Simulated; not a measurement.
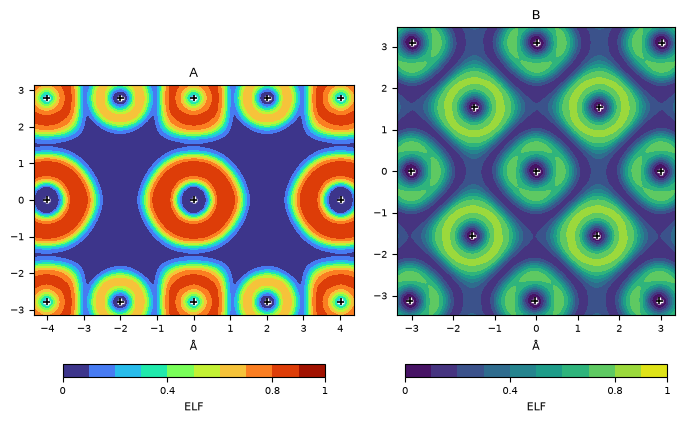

The ELF of 2 systems, each on a plane through atoms (crosses mark nuclei in the plane).

Level of theory: DFT PBE, scalar-relativistic, plane waves, PAW.

System 1: TaN, the (011) plane of the conventional cell. Space group P1; not relaxed (largest force 0.4 eV/Å); computed pressure about 5 GPa in this cell.

```yaml
crystal:
  lattice:
    - [0.03329, 2.11527, 2.13463]
    - [2.33116, -2.18028, 0.09830]
    - [2.15100, 2.19672, -4.31742]
  atoms:
    - { symbol: Ta, position: [0.50160, 0.24947, 0.74774] }
    - { symbol: Ta, position: [0.50150, 0.75196, 0.25250] }
    - { symbol: N, position: [0.99956, 0.00796, 0.00152] }
    - { symbol: N, position: [0.99734, 0.49061, 0.49824] }
```

System 2: BaTiO3, the (011̄) plane of the conventional cell. Space group P4/mmm; changed on purpose from its base cell (strain +0.000 along x and y, -0.040 along z, atoms carried along); computed pressure about 8 GPa in this cell; computed without spin polarisation.

```yaml
crystal:
  lattice:
    - [4.01923, 0.00000, 0.00000]
    - [0.00000, 4.01923, 0.00000]
    - [0.00000, 0.00000, 3.85851]
  atoms:
    - { symbol: Ba, position: [0.00000, 0.00000, 0.00000] }
    - { symbol: Ti, position: [0.50000, 0.50000, 0.50000] }
    - { symbol: O, position: [0.50000, 0.50000, 0.00000] }
    - { symbol: O, position: [0.50000, 0.00000, 0.50000] }
    - { symbol: O, position: [0.00000, 0.50000, 0.50000] }
```

**Match each panel to its system.**

Panel A is system 2, BaTiO3: the plane holds Ba, Ti and O. Ba–O (2.79 Å): the ELF is about 0.15 at the midpoint (a closed-shell, largely ionic contact). Panel B is system 1, TaN: the plane holds Ta and N. Ta–N (2.14 Å): the ELF peaks at about 0.80 in the valence shell of N, 0.6 Å from its nucleus, and is about 0.20 at the midpoint; no shared electron pair shows on this line.

Run times: of two timed runs behind this (PBE single point; inputs of 4 to 5 atoms), the shorter took 4.5 s of wall time and the longer 52 s, on 2 threads of Intel Xeon Platinum 8259CL (Skylake/Cascade Lake). Launch command: `dft run input.yaml --threads 2 --pin off --max-ram 5120MiB --backend cpu --events-out ev --progress --plain --runs-dir out`. The hosts were shared, and the program was a development build.
